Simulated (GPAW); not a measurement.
Consider CdS.

```yaml
crystal:
  lattice:
    - [5.50649, 0.00000, 0.00000]
    - [0.00000, 5.50649, 0.00000]
    - [0.00000, 0.00000, 5.50649]
  atoms:
    - { symbol: Cd, position: [0.00000, 0.00000, 0.00000] }
    - { symbol: Cd, position: [0.50000, 0.50000, 0.00000] }
    - { symbol: Cd, position: [0.50000, 0.00000, 0.50000] }
    - { symbol: Cd, position: [0.00000, 0.50000, 0.50000] }
    - { symbol: S, position: [0.50000, 0.00000, 0.00000] }
    - { symbol: S, position: [0.00000, 0.50000, 0.00000] }
    - { symbol: S, position: [0.00000, 0.00000, 0.50000] }
    - { symbol: S, position: [0.50000, 0.50000, 0.50000] }
```

Space group Fm-3m; a cell that goes back to a database of computed crystals (as listed there, or changed since), not necessarily the ambient phase; computed pressure about −5 GPa in this cell.

All numbers below come from GPAW, Kohn-Sham DFT of a periodic cell, PBEsol, PAW data sets made by gpaw-setup for the functional.

Question: What will maps of the valence pseudo-density and electron localisation function show?

Answer: Cd–S (2.75 Å): ρ is about 0.27 e/Å³ halfway; the ELF peaks at about 0.85 in the valence shell of S, 0.9 Å from its nucleus, and drops to about 0.15 between the two atoms.

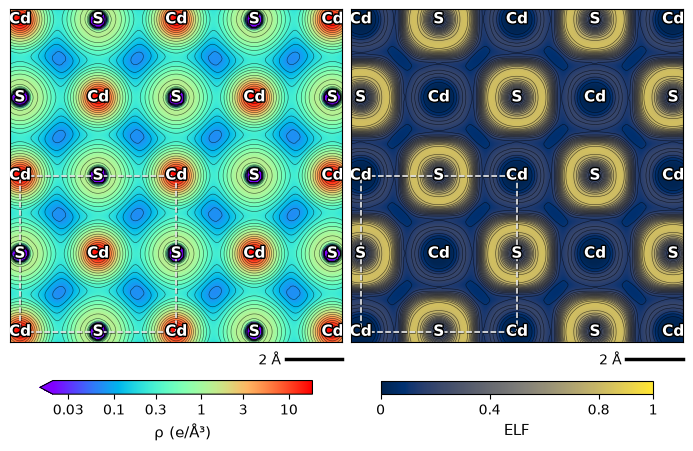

Computed valence pseudo-density and electron localisation function on the (001) plane of the conventional cell, in this order. 

Core electrons are frozen (PAW), and the valence fields are smoothed inside the atomic spheres.

Run time: the PBEsol band structure behind this (2 atoms in its input) took 60 s on one thread of Arm Neoverse V1. The host was shared, so the time is rough.
